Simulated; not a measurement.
System: TiAl₂, space group Cmmm (No. 65).

The given structure:
```yaml
crystal:
  lattice:
    - [1.95033, -6.02628, 0.00000]
    - [1.95033, 6.02628, 0.00000]
    - [0.00000, 0.00000, 3.97242]
  atoms:
    - { symbol: Ti, position: [0.65622, 0.34378, 0.00000] }
    - { symbol: Ti, position: [0.34378, 0.65622, 0.00000] }
    - { symbol: Al, position: [0.00000, 0.00000, 0.00000] }
    - { symbol: Al, position: [0.82710, 0.17290, 0.50000] }
    - { symbol: Al, position: [0.17290, 0.82710, 0.50000] }
    - { symbol: Al, position: [0.50000, 0.50000, 0.50000] }
```

Calculation: homogeneous strain of a crystal along one Voigt pattern with engineering shear, fractional coordinates fixed, by plane-wave density functional theory with PAW datasets, free energies less that of the undisturbed cell, pressure positive in compression; scalar-relativistic. Level: PBEsol, no spin polarisation.

```tsv
setting	value
wave cutoff	420 eV
k mesh	14×14×12
occupations	Gaussian
smearing width	0.15 eV
k shift	(0, 0, 0) (mesh steps)
start	relaxed
strain pattern	(0, 0, 1, 0, 0, 0) (xx yy zz yz xz xy with engineering shear)
```

Describe the result: the energy change, tensile stress summed over the strain pattern and pressure against strain. The strain takes the values −0.060, −0.030, 0.000, 0.015, 0.045.

The energy rises on both sides of the starting structure, which is therefore the lowest of these points. The energy change is 37.58 meV/atom at strain −0.060 and 18.64 meV/atom at 0.045; the lowest computed point is at strain 0.000 (0.00 meV/atom). The tensile stress summed over the strain pattern rises from −13.5 GPa at strain −0.060 to 8.1 GPa at 0.045, and changes sign near 0.000. The pressure falls from 8.0 GPa at strain −0.060 to −4.4 GPa at 0.045, and changes sign near 0.000.

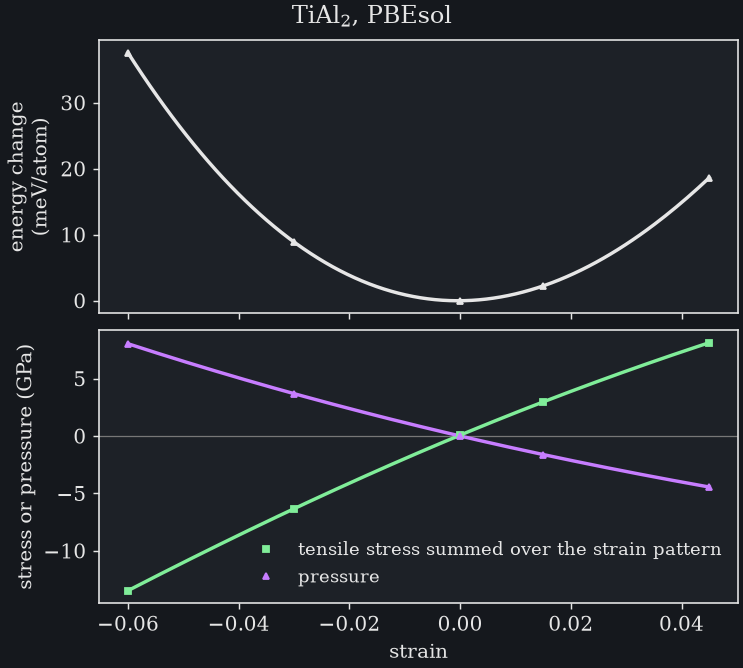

Cost: 5 of the runs behind this (PBEsol single point; inputs of 6 atoms) took 42 s to 1.7 min of wall time each (median 89 s), on 1 to 2 threads of Arm Neoverse N1 or Intel Xeon at 2.5 GHz (Skylake/Cascade Lake). Launch command of the longest: `dft run input.yaml --threads 1 --pin off --max-ram 2560MiB --backend cpu --events-out ev --progress --plain --runs-dir out`. The hosts were shared, and the program was a development build.
